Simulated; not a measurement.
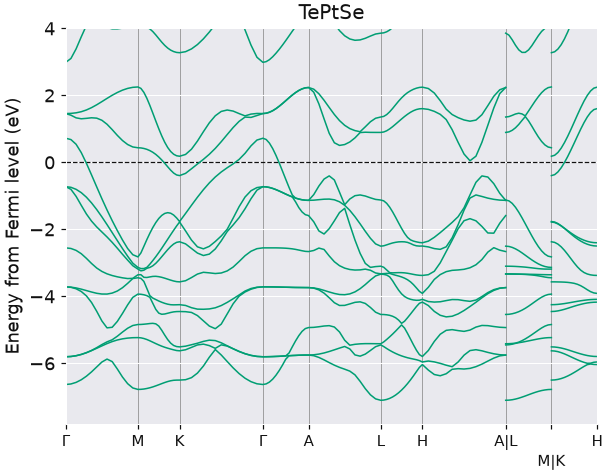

Band structure. Energies are counted from the Fermi level.

Q: What lattice type does the k path imply?

A: A hexagonal (primitive) lattice: the path Γ–M–K–Γ–A–L–H–A|L–M|K–H runs through the special points of its Brillouin zone.

Structure: TePtSe, space group P3m1, 3 atoms in the cell; a = 3.908 Å, c = 5.342 Å (hexagonal axes).

Computed with an electronic-structure code: PBEsol, built-in PAW, no spin polarisation, no spin-orbit coupling, 8×8×5 k mesh, 420 eV cutoff, Fermi-Dirac smearing of 0.05 eV.

Q: Is there a gap at the Fermi level?

A: A metal: bands cross the Fermi level along this path.

Q: Which levels at H lie nearest to the Fermi level?

A: At H the nearest levels lie 2.40 eV below and 1.60 eV above the Fermi level.

Spin-orbit coupling is left out, which matters for Pt, Te and Se. The PAW data sets were made with another functional. The cell comes from a database of computed structures, and whether it is the stable form of this composition wasn't checked. Bands are joined in order of energy, so crossings between the computed points show as kinks or gaps.

Cost: the PBEsol band structure behind this (3 atoms in its input) took 27 s of wall time on 2 threads of Intel Xeon at 2.5 GHz (Skylake/Cascade Lake), with a peak memory of 0.46 GiB. Command: `dft run input.yaml --threads 2 --pin off --max-ram 5632MiB --backend cpu --events-out ev --progress --plain --runs-dir out`. The host was shared, and the program was a development build.
